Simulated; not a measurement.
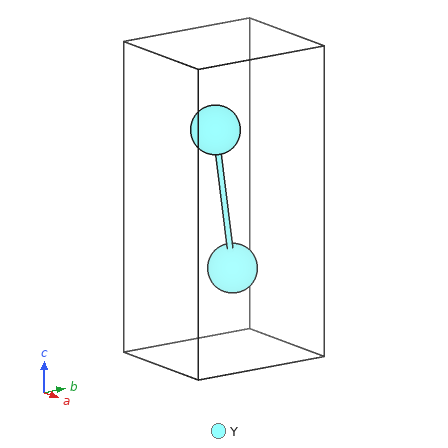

System: Y, space group P6_3/mmc (No. 194). The picture shows the cell.

Starting cell:
```yaml
crystal:
  lattice:
    - [3.68221, 0.00000, 0.00000]
    - [-1.84111, 3.18889, 0.00000]
    - [0.00000, 0.00000, 5.69696]
  atoms:
    - { symbol: Y, position: [0.33333, 0.66667, 0.25000] }
    - { symbol: Y, position: [0.66667, 0.33333, 0.75000] }
```

Method: energy, stress and cell of a relaxed crystal along a series of strains, atoms and what the cell freedom names relaxed within the symmetry; stress is positive in compression; plane waves with PAW datasets, Γ-centred k mesh; energies extrapolated to zero smearing. Level: r2SCAN, no spin polarisation.

```tsv
setting	value
wave cutoff	500 eV
k mesh	18×18×10
occupations	Gaussian
smearing width	0.1 eV
strain kind	uniaxial along a
cell freedom	lengths b and c free, angles held
```

What does the calculation give for the energy change and stress xx against strain? The strain takes the values −3, −2, −1, 0, 1, 2, 3 %.

The energy rises on both sides of the starting structure, which is therefore the lowest of these points. The energy change is 6.50 meV/atom at strain −3 % and 5.51 meV/atom at 3 %; the lowest computed point is at strain 0 % (0.00 meV/atom). The stress xx falls from 2.03 GPa at strain −3 % to −1.77 GPa at 3 %, and changes sign near 0 %. The solid is metallic at every point.

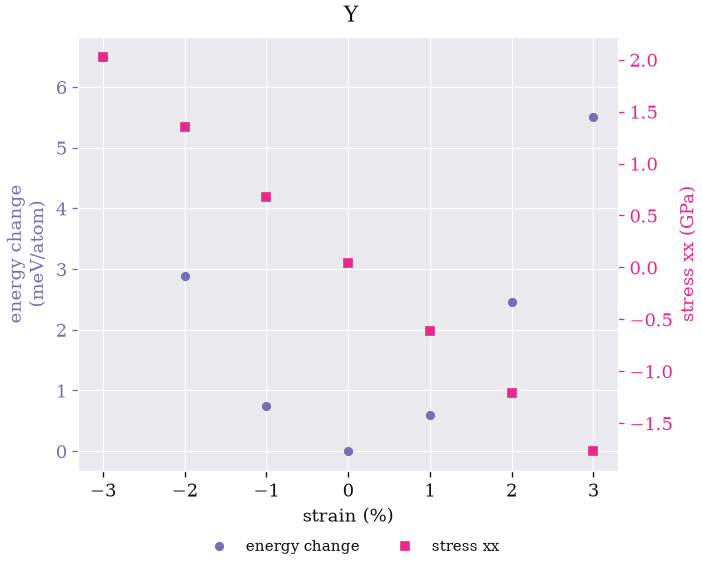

Limits of the calculation: structure snapped to symmetry.

Wall time of the runs with 2 atoms in the input, where recorded: r2SCAN single point, 11 s; r2SCAN cell relaxation (3 runs), 3.1 to 3.3 min each. They ran on one thread of Intel Xeon 6975P-C (Granite Rapids). Launch command: `dft run input.yaml --threads 1 --pin off --max-ram 2560MiB --backend cpu --events-out ev --progress --plain --runs-dir out`. Each time covers all that its run computed. The hosts were shared with other jobs. The program was a development build.
